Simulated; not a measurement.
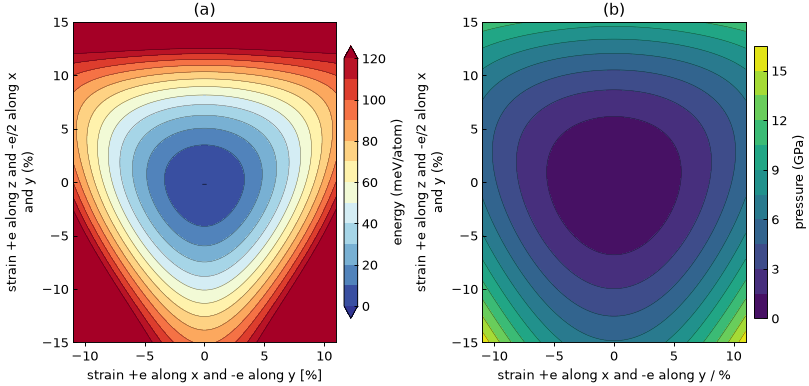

Ni (Fm-3m, No. 225; 1 atom in the cell). The energy is mapped over two homogeneous strains (x, y and z along the cube axes). First axis: strain +e along x and -e along y. Second axis: strain +e along z and -e/2 along x and y. Nothing is relaxed (symmetry fixes all fractional coordinates). The scan uses a 5 × 5 grid; 15 points were computed and 10 follow by symmetry. Points are written as (first, second). Energies: meV/atom, counted from the lowest grid point. The electronic state followed may not be the lowest one. The calculation used an electronic-structure code, DFT LDA, scalar-relativistic, plane waves, PAW. Settings: cutoff 520 eV, k-mesh 22×22×22, gaussian smearing 0.15 eV, spin-polarised.

Panel (a) is the energy; panel (b) is the computed pressure, in GPa.

In the figure: filled contours, one colour for all values above the top of the scale. Between grid points the surface is interpolated.

Q: How does the pressure vary over the map, and what is it at the lowest grid point?

A: It runs from 0.0 GPa at (0.0 %, 0.0 %) to 16.1 GPa at (−11.0 %, −15.0 %). At the lowest grid point, (0.0 %, 0.0 %), it is 0.0 GPa.

PAW datasets: the set soft_1.

Cost: the run behind this took 13 min of wall time on one thread of Intel Xeon Platinum 8259CL (Skylake/Cascade Lake). Launch command: `dft run input.yaml --threads 1 --pin off --max-ram 2048MiB --backend cpu --events-out ev --progress --plain --runs-dir out`. The host was shared with other jobs. The program was a development build.
